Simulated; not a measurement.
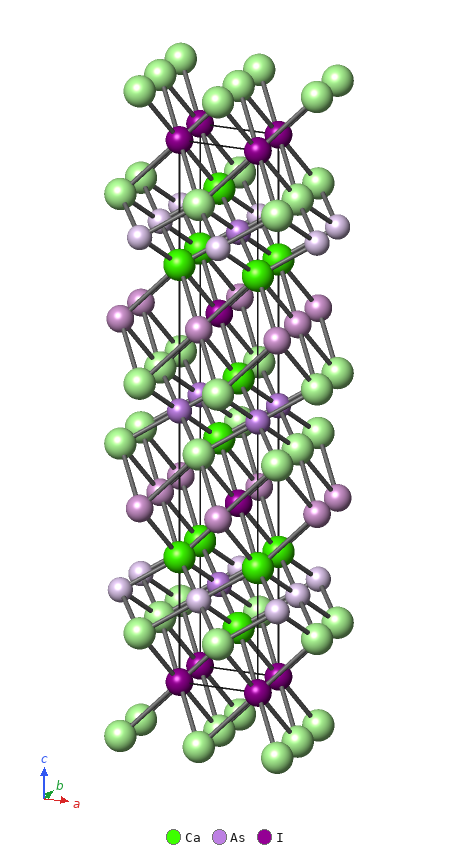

This ball-and-stick model is shown slightly off an axis. Lines trace the edges of the conventional unit cell. Outside the box, the atoms bonded to those within are drawn, in fainter colours.

Ca2AsI, space group R-3m (No. 166), a = 4.383 Å, b = 4.383 Å, c = 23.032 Å, α = 90.00°, β = 90.00°, γ = 120.00°. It goes back to a structure based on an entry of the Crystallography Open Database. The cell was then strained or its atoms displaced on purpose. It was run through an electronic-structure code as a DFT input.

This one geometry was computed with an electronic-structure code (DFT, plane waves, PAW) at three levels of theory: PBE, r2SCAN and HSE06. It was relaxed with r2SCAN and then strained.

**How does the band gap change with the level of theory?**

PBE: a gap of 1.59 eV, indirect; r2SCAN: a gap of 1.93 eV, indirect; HSE06: a gap of 2.29 eV, indirect.

**Collect the results in a table.**

| level | cutoff (eV) | k-mesh of the run's cell | gap (eV) | pressure (GPa) |
| --- | --- | --- | --- | --- |
| PBE | 420 | 8×8×8 | 1.59 | -0.3 |
| r2SCAN | 500 | 8×8×8 | 1.93 | -0.8 |
| HSE06 | 420 | 6×6×6 | 2.29 | -0.6 |

Gaps are taken on the k-mesh, the band path or extra points of each run.

Wall times with 4 atoms in the input: PBE single point, 7.2 s; r2SCAN single point, 12 s; HSE06 single point, 4.9 min. They ran on 4 threads of Arm Neoverse V1. The times give a sense of scale, and aren't a controlled comparison. The hosts were shared, and the program was a development build.
